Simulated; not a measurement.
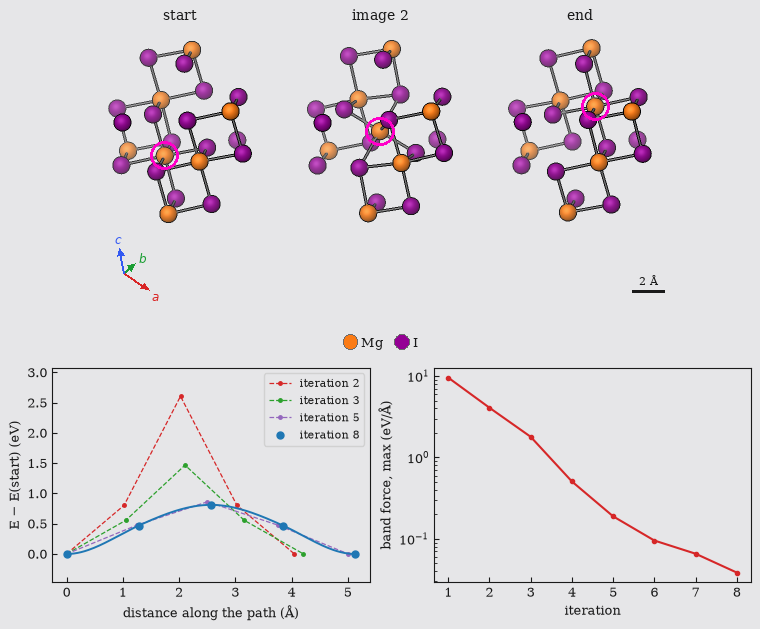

NEB run on a defect cell of composition Mg$_{7}$I$_{16}$ with a Mg vacancy (23 atoms in the cell). Images are numbered from 0 (start) to 4 (end). The plot follows the band through its iterations. The picture is a ball-and-stick view of the atoms within 5.6 Å of the middle of the path, seen slightly off an axis. The moving atom is ringed, with any periodic copies. Bonds to atoms that aren't drawn are left out.

All numbers below come from DFT PBE+D3(BJ), scalar-relativistic, plane waves, PAW. Settings: plane-wave cutoff 420 eV; k-point mesh 2 × 2 × 2; Gaussian smearing 0.05 eV; 3 movable images; no climbing image; force threshold 0.05 eV/Å; iteration limit 60.

Judge this run.

Answer. The run is converged, with reservations. The band converged in 8 iterations. The largest component of the band force went from 9.6 to 0.039 eV/Å. No image climbed, so unless symmetry puts the highest image on the saddle point, the true maximum along this path can be higher. The first iteration put the highest image at 5.87 eV. The two ends have the same energy, and the highest point, image 2, lies 0.81 eV above the start.

Cost: 18 min on 4 threads of Arm Neoverse V1 (shared host), peak memory 5.6 GiB.
